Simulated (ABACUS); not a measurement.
Run report: C, geometry relaxation (part 2 of 2)

C (4 atoms in the cell); Kohn-Sham DFT of a periodic cell, PBE, PseudoDojo NC SR 0.5 PBE standard, no spin polarisation (ABACUS 3.10.1); cutoff 1360.57 eV, 11×11×6 k-mesh, fermi-dirac of 0.05 eV. The structure derives from an entry of the Crystallography Open Database.

Geometry of the input (Å; fractional positions):
```
2.5221  0.0000  0.0000
-1.2611  2.1842  0.0000
0.0000  0.0000  4.1186
C  0.6667  0.3333  0.9375
C  0.3333  0.6667  0.0625
C  0.3333  0.6667  0.4375
C  0.6667  0.3333  0.5625
```

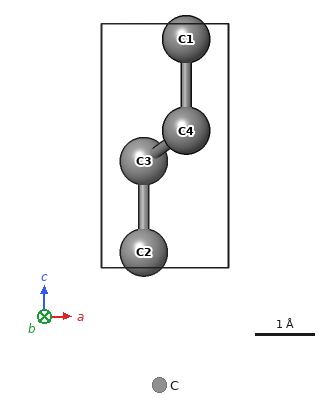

Fig. 1: The geometry at step 2 of the log (ball-and-stick view of the cell of the calculation, along the b axis; atoms are numbered from 1 in the order of the input).

Output, continued
```
 PARALLEL PW FOR WAVE FUNCTIONS
     PROC   COLUMNS(POT)             PW
        1             50            942
        2             50            942
        3             50            944
        4             49            939
 --------------- sum -------------------
        4            199           3767

 SET NONLOCAL PSEUDOPOTENTIAL PROJECTORS
 max number of nonlocal projetors among all species is 4

 -------------------------------------------
 SELF-CONSISTENT
 -------------------------------------------

 SETUP SEARCHING RADIUS FOR PROGRAM TO SEARCH ADJACENT ATOMS
                  longest orb rcut (Bohr) = 6
   longest nonlocal projector rcut (Bohr) = 1.3
                     search radius (Bohr) = 14.6
              searching radius is (Bohr)) = 14.6
         searching radius unit is (Bohr)) = 1.89
                         PeriodicBoundary = 1
                        Radius(unit:lat0) = 7.73
                                   glayer = [ 5, 5, 3 ]
                             glayer_minus = [ 4, 4, 2 ]

Find the coordinate range of the input atom(unit:lat0).
                                  min_tau = [ -15.1, -7.98, -8.1 ]
                                  max_tau = [ 16.3, 10.2, 12.3 ]
                                BoxNumber = [ 9, 9, 5 ]

 SETUP EXTENDED REAL SPACE GRID FOR GRID INTEGRATION
                          real space grid = [ 32, 32, 54 ]
                 big cell numbers in grid = [ 8, 8, 27 ]
             meshcell numbers in big cell = [ 4, 4, 2 ]
                        extended fft grid = [ 12, 12, 21 ]
                dimension of extened grid = [ 33, 33, 70 ]
                            UnitCellTotal = 75
              Atom number in sub-FFT-grid = 4
    Local orbitals number in sub-FFT-grid = 116
                                ParaV.nnr = 174078
                                 init_chg = atomic

 LCAO ALGORITHM --------------- ION=   1  ELEC=   1--------------------------------

 Density error is 0.151940628662
----------------------------------------------------------
     Energy           Rydberg                 eV
----------------------------------------------------------
 E_KohnSham     -48.1275023145       -654.8082619855
 E_Harris       -47.2360972641       -642.6800740742
 E_Fermi        1.0207754257         13.8883621675
----------------------------------------------------------

 LCAO ALGORITHM --------------- ION=   1  ELEC=   2--------------------------------

 Density error is 0.033883325479
----------------------------------------------------------
     Energy           Rydberg                 eV
----------------------------------------------------------
 E_KohnSham     -48.1388313082       -654.9624008524
 E_Harris       -47.9300783297       -652.1221708698
 E_Fermi        1.0895866137         14.8245864108
----------------------------------------------------------

 LCAO ALGORITHM --------------- ION=   1  ELEC=   3--------------------------------

 Density error is 0.00538438706076
----------------------------------------------------------
     Energy           Rydberg                 eV
----------------------------------------------------------
 E_KohnSham     -48.1394061479       -654.9702219480
 E_Harris       -48.1282221793       -654.8180562478
 E_Fermi        1.1058422548         15.0457557550
----------------------------------------------------------

 LCAO ALGORITHM --------------- ION=   1  ELEC=   4--------------------------------

 Density error is 0.000320740789028
----------------------------------------------------------
     Energy           Rydberg                 eV
----------------------------------------------------------
 E_KohnSham     -48.1394117100       -654.9702976239
 E_Harris       -48.1388091187       -654.9620989492
 E_Fermi        1.1065466787         15.0553399329
----------------------------------------------------------

 LCAO ALGORITHM --------------- ION=   1  ELEC=   5--------------------------------

 Density error is 3.64658892831e-05
----------------------------------------------------------
     Energy           Rydberg                 eV
----------------------------------------------------------
 E_KohnSham     -48.1394117949       -654.9702987788
 E_Harris       -48.1391456737       -654.9666780147
 E_Fermi        1.1065780421         15.0557666540
----------------------------------------------------------

 LCAO ALGORITHM --------------- ION=   1  ELEC=   6--------------------------------

 Density error is 7.53897648189e-06
----------------------------------------------------------
     Energy           Rydberg                 eV
----------------------------------------------------------
 E_KohnSham     -48.1394117969       -654.9702988063
 E_Harris       -48.1394646368       -654.9710177306
 E_Fermi        1.1066085906         15.0561822879
----------------------------------------------------------

 LCAO ALGORITHM --------------- ION=   1  ELEC=   7--------------------------------

 Density error is 1.87302020011e-06
----------------------------------------------------------
     Energy           Rydberg                 eV
----------------------------------------------------------
 E_KohnSham     -48.1394117969       -654.9702988065
 E_Harris       -48.1394250979       -654.9704797752
 E_Fermi        1.1066049896         15.0561332934
----------------------------------------------------------

 LCAO ALGORITHM --------------- ION=   1  ELEC=   8--------------------------------

 Density error is 1.13852679601e-07
----------------------------------------------------------
     Energy           Rydberg                 eV
----------------------------------------------------------
 E_KohnSham     -48.1394117969       -654.9702988066
 E_Harris       -48.1394109391       -654.9702871347
 E_Fermi        1.1066036029         15.0561144270
----------------------------------------------------------

 LCAO ALGORITHM --------------- ION=   1  ELEC=   9--------------------------------

 Density error is 1.01963178079e-08
----------------------------------------------------------
     Energy           Rydberg                 eV
----------------------------------------------------------
 E_KohnSham     -48.1394117969       -654.9702988066
 E_KS(sigma->0) -48.1394117969       -654.9702988066
 E_Harris       -48.1394118756       -654.9702998776
 E_band         5.0144161716         68.2246320776
 E_one_elec     16.1805455458        220.1476161713
 E_Hartree      3.9355355310         53.5457079028
 E_xc           -17.3285966130       -235.7676522808
 E_Ewald        -50.9268962607       -692.8959706000
 E_entropy(-TS) -0.0000000000        -0.0000000000
 E_descf        0.0000000000         0.0000000000
 E_exx          0.0000000000         0.0000000000
 E_Fermi        1.1066036946         15.0561156741
----------------------------------------------------------

 charge density convergence is achieved
 final etot is -654.97029881 eV
 EFERMI = 15.056115674 eV

 STATE ENERGY(eV) AND OCCUPATIONS    NSPIN == 1
 1/64 kpoint (Cartesian) = 0.0000 0.0000 0.0000 (654 pws)
       1       -8.15471     0.00275482
       2       -2.67005     0.00275482
       3      -0.117273     0.00275482
       4        10.4056     0.00275482
       5        10.4056     0.00275482
       6        13.0076     0.00275482
       7        13.4675     0.00275482
       8        13.4675     0.00275482
       9        18.4761    5.43134e-33
      10        18.4761    5.43134e-33
      11        18.8424    3.57384e-36
      12        21.5437    1.23043e-59

 2/64 kpoint (Cartesian) = -0.036162 0.020878 0.0000 (669 pws)
       1       -7.97244      0.0165289
       2       -2.48624      0.0165289
       3      0.0720259      0.0165289
       4        9.40555      0.0165289
       5        9.99446      0.0165289
       6        12.6175      0.0165289
       7        12.7058      0.0165289
       8        13.1008      0.0165289
       9        18.5935    3.11014e-33
      10        19.0075    7.88973e-37
      11        19.1878    2.14026e-38
      12        22.1807    2.16409e-64

 3/64 kpoint (Cartesian) = -0.072324 0.041756 0.0000 (673 pws)
       1       -7.37556      0.0165289
       2       -1.93677      0.0165289
       3       0.622356      0.0165289
       4        7.14008      0.0165289
       5        9.09238      0.0165289
       6        10.6776      0.0165289
       7        11.8770      0.0165289
       8        12.2755      0.0165289
       9        18.5752    4.48579e-33
      10        19.8697    2.55646e-44
      11        20.1406    1.13490e-46
      12        23.4615    1.62072e-75

 4/64 kpoint (Cartesian) = -0.10849 0.062635 0.0000 (673 pws)
       1       -6.37736      0.0165289
       2       -1.02917      0.0165289
       3        1.43214      0.0165289
       4        4.58052      0.0165289
       5        8.16838      0.0165289
       6        8.37595      0.0165289
       7        10.6257      0.0165289
       8        11.4105      0.0165289
       9        18.3916    1.76347e-31
      10        20.6239    7.19743e-51
      11        21.1256    3.15872e-55
      12        23.4373    2.63014e-75

 5/64 kpoint (Cartesian) = -0.14465 0.083513 0.0000 (677 pws)
       1       -5.01168      0.0165289
       2       0.215398      0.0165289
       3        1.31863      0.0165289
       4        3.25372      0.0165289
       5        6.07684      0.0165289
       6        7.46970      0.0165289
       7        9.13147      0.0165289
       8        10.7476      0.0165289
       9        18.1812    1.18682e-29
      10        21.3513    3.45615e-57
      11        21.6305    1.29956e-59
      12        22.3625    5.69816e-66

 6/64 kpoint (Cartesian) = -0.18081 0.10439 0.0000 (682 pws)
       1       -3.43492      0.0165289
       2      -0.643484      0.0165289
       3        1.69086      0.0165289
       4        4.04268      0.0165289
       5        4.08514      0.0165289
       6        7.10106      0.0165289
       7        7.82788      0.0165289
       8        10.3956      0.0165289
       9        18.0417    1.93257e-28
      10        21.7130    2.49769e-60
      11        21.7887    5.49529e-61
      12        21.8257    2.61894e-61

[... levels at 58 further k points ...]

 correction force for each atom along direction 1 is -8.51437e-14
 correction force for each atom along direction 2 is -1.02253e-13
 correction force for each atom along direction 3 is 2.41352e-14
------------------------------------------------------------------------------------------
 TOTAL-FORCE (eV/Angstrom)
------------------------------------------------------------------------------------------
                        C1         0.0000000000         0.0000000000         0.0000581785
                        C2         0.0000000000         0.0000000000        -0.0000581785
                        C3         0.0000000000         0.0000000000         0.0000581785
                        C4         0.0000000000         0.0000000000        -0.0000581785
------------------------------------------------------------------------------------------

----------------------------------------------------------------
 TOTAL-STRESS (KBAR)
----------------------------------------------------------------
        -2.3016971507        -0.0000000001         0.0000000000
        -0.0000000001        -2.3016971507        -0.0000000000
        -0.0000000000        -0.0000000000        -0.7761286332
----------------------------------------------------------------
 TOTAL-PRESSURE: -1.793174 KBAR

 --------------------------------------------
 !FINAL_ETOT_IS -654.9702988065788531 eV
 --------------------------------------------
```

File opt.log
```
      Step          Energy          fmax
BFGS:    0     -654.945801        0.733019
BFGS:    1     -654.953434        0.606300
BFGS:    2     -654.970281        0.013058
BFGS:    3     -654.970299        0.008222
```

Standard output
```
ABACUS v3.10.1

               Atomic-orbital Based Ab-initio Computation at UStc

 UNIFORM GRID DIM        : 32 * 32 * 54
 UNIFORM GRID DIM(BIG)   : 8 * 8 * 27
 ---------------------------------------------------------
 Self-consistent calculations for electrons
 ---------------------------------------------------------
 SPIN    KPOINTS         PROCESSORS  THREADS     NBASE
 1       64              4           4           116
 ---------------------------------------------------------
 Use Systematically Improvable Atomic bases
 ---------------------------------------------------------
 ELEMENT ORBITALS        NBASE       NATOM       XC
 C       3s3p2d1f-6au    29          4
 ---------------------------------------------------------
 Initial plane wave basis and FFT box
 ---------------------------------------------------------
 -------------------------------------------
 SELF-CONSISTENT :
 -------------------------------------------
 START CHARGE      : atomic
 ITER       ETOT/eV          EDIFF/eV         DRHO
 GE1     -6.54808262e+02   0.00000000e+00   1.5194e-01
 GE2     -6.54962401e+02  -1.54138867e-01   3.3883e-02
 GE3     -6.54970222e+02  -7.82109551e-03   5.3844e-03
 GE4     -6.54970298e+02  -7.56758983e-05   3.2074e-04
 GE5     -6.54970299e+02  -1.15490337e-06   3.6466e-05
 GE6     -6.54970299e+02  -2.74923338e-08   7.5390e-06
 GE7     -6.54970299e+02  -2.61213955e-10   1.8730e-06
 GE8     -6.54970299e+02  -6.37083629e-11   1.1385e-07
 GE9     -6.54970299e+02   7.73394390e-13   1.0196e-08
----------------------------------------------------------------
 TOTAL-STRESS (KBAR)
----------------------------------------------------------------
        -2.3016971507        -0.0000000001         0.0000000000
        -0.0000000001        -2.3016971507        -0.0000000000
        -0.0000000000        -0.0000000000        -0.7761286332
----------------------------------------------------------------
 TOTAL-PRESSURE: -1.793174 KBAR
```

Trajectory as extended XYZ (Å, eV, eV/Å), 4 frames, from step=0 to step=3
```
4
Lattice="2.5221 0.0000 0.0000 -1.2611 2.1842 0.0000 0.0000 0.0000 4.1186" Properties=species:S:1:pos:R:3:forces:R:3 step=0 energy=-654.94580 pressure_GPa=4.11
C     1.2611    0.7281    3.8612    0.0000   0.0000  -0.0349
C     0.0000    1.4561    0.2574    0.0000   0.0000   0.0349
C     0.0000    1.4561    1.8019    0.0000   0.0000  -0.0349
C     1.2611    0.7281    2.3167    0.0000   0.0000   0.0349
4
Lattice="2.5208 0.0000 0.0000 -1.2604 2.1830 0.0000 0.0000 0.0000 4.1294" Properties=species:S:1:pos:R:3:forces:R:3 step=1 energy=-654.95343 pressure_GPa=3.33
C     1.2604    0.7277    3.8708    0.0000   0.0000  -0.0063
C     0.0000    1.4554    0.2586    0.0000   0.0000   0.0063
C     0.0000    1.4554    1.8061    0.0000   0.0000  -0.0063
C     1.2604    0.7277    2.3233    0.0000   0.0000   0.0063
4
Lattice="2.5142 0.0000 -0.0000 -1.2571 2.1774 0.0000 -0.0000 0.0000 4.1816" Properties=species:S:1:pos:R:3:forces:R:3 step=2 energy=-654.97028 pressure_GPa=-0.14
C     1.2571    0.7258    3.9192    0.0000   0.0000   0.0127
C     0.0000    1.4516    0.2624    0.0000   0.0000  -0.0127
C     0.0000    1.4516    1.8284    0.0000   0.0000   0.0127
C     1.2571    0.7258    2.3532    0.0000   0.0000  -0.0127
4
Lattice="2.5139 0.0000 -0.0000 -1.2570 2.1771 0.0000 -0.0000 -0.0000 4.1829" Properties=species:S:1:pos:R:3:forces:R:3 step=3 energy=-654.97030 pressure_GPa=-0.18
C     1.2570    0.7257    3.9205    0.0000   0.0000   0.0001
C     0.0000    1.4514    0.2623    0.0000   0.0000  -0.0001
C     0.0000    1.4514    1.8291    0.0000   0.0000   0.0001
C     1.2570    0.7257    2.3538    0.0000   0.0000  -0.0001
```

Key numbers

- outcome: converged
- space group (tolerance 0.01 Å): P6₃/mmc (194)
- electrons treated: 16
- free energy: −654.9703 eV
- Fermi energy: 15.056 eV
- gap on the k-point mesh: 3.62 eV
- pressure: −0.18 GPa
- final volume: 22.89 Å³
- largest force (length of the vector) at the end: under 0.001 eV/Å
- final cell: a = 2.514 Å, b = 2.514 Å, c = 4.183 Å, α = 90.00°, β = 90.00°, γ = 120.00°
- hardware: 4 threads of Intel Xeon @ 2.50GHz (Skylake/Cascade Lake), 16 GiB of memory available, shared host

Remarks

Points of doubt noted for this run: home made orbitals.
